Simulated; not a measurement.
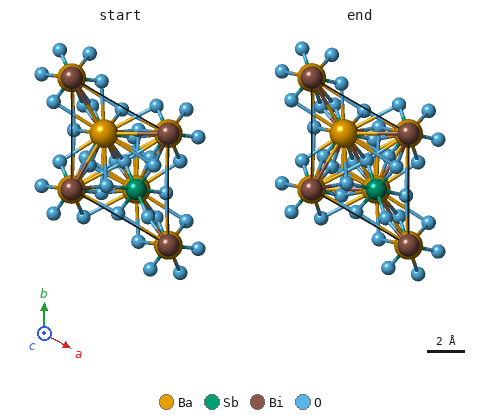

The structure of crystalline Ba₂BiSbO₆ (set up in R-3) before (left) and after (right) a relaxation, at one scale.

A ball-and-stick model of the conventional cell (3 times the calculation's cell), seen along the c axis. Lengths and directions refer to the drawn axes.

The calculation used DFT PBEsol, scalar-relativistic, plane waves, PAW.

The input:
```yaml
crystal:
  lattice:
    - [3.0285790398, 1.7485509239, 4.9271]
    - [-3.0285790398, 1.7485509239, 4.9271]
    - [0.0, -3.4971018478, 4.9271]
  atoms:
    - { symbol: Ba, position: [0.2511, 0.2511, 0.2511] }
    - { symbol: Ba, position: [0.7489, 0.7489, 0.7489] }
    - { symbol: Sb, position: [0.5, 0.5, 0.5] }
    - { symbol: Bi, position: [0.0, 0.0, 0.0] }
    - { symbol: O, position: [0.76354, 0.69998, 0.26791] }
    - { symbol: O, position: [0.26791, 0.76354, 0.69998] }
    - { symbol: O, position: [0.69998, 0.26791, 0.76354] }
    - { symbol: O, position: [0.23646, 0.30002, 0.73209] }
    - { symbol: O, position: [0.73209, 0.23646, 0.30002] }
    - { symbol: O, position: [0.30002, 0.73209, 0.23646] }
basis:
  ecutwfc: 420
kpoints:
  mp_grid: { grid: [6, 6, 6] }
hamiltonian:
  xc: pbesol
scf:
  occupations: { method: gaussian, width: 0.02 }
output:
  forces: true
  stress: true
  eigenvalues: true
  write_density: true
  write_potential: true
  elf: true
  volumetric_format: npy
relax:
  adjacent_minimum: "off"
  f_tol: 0.005
  max_steps: 80
  cell: { stress_tol: 0.05 }
```

Command:
```bash
dft run input.yaml --threads 2 --pin off --max-ram 5120MiB --backend cpu --events-out ev --progress --plain --runs-dir out
```

### What changed between the two?

After 4 accepted moves (8 points after the start) the energy has fallen by 75.8 meV per cell of the calculation. Largest force component: 0.22 eV/Å at the start, 0.00074 eV/Å at the end. Pressure: −0.17 GPa at the start and 0.00 GPa at the end. The line search rejected the trial steps at points 1, 4 of the run, counted from 0. The SCF was repeated twice at an unchanged geometry on a basis and grid sized afresh for the cell, which shifted the energy by 3.0 meV per cell of the calculation at most. The largest moves relative to the cell, 0.14 Å, are those of O5, O6, O7, O8, O9 and O10. O7 goes roughly along [−1 −1 0]. Largest moves by element: O 0.14 Å, Ba 0.01 Å. Bi and Sb stay in place. The volume changes by −0.7 %, with a = b 6.057 → 6.069 Å (+0.2 %), c 14.781 → 14.625 Å (−1.1 %). Among the contacts that change: Ba1–O5 3.225 → 3.372 Å, Ba1–O5 (another image) 2.841 → 2.707 Å, Ba1–O10 3.019 → 2.974 Å, Ba1–Bi4 3.712 → 3.679 Å. Bond angles that change, for instance: Sb3–O6–Bi4 169.7° → 162.1°, Ba2–O6–Ba2 170.8° → 166.3°, Ba1–O6–Sb3 98.9° → 103.1°. The space group stays R-3 (No. 148). Cost: 61 s on 2 threads of Intel(R) Xeon(R) 6975P-C (Granite Rapids), with other jobs on the host, peak memory 0.76 GiB.
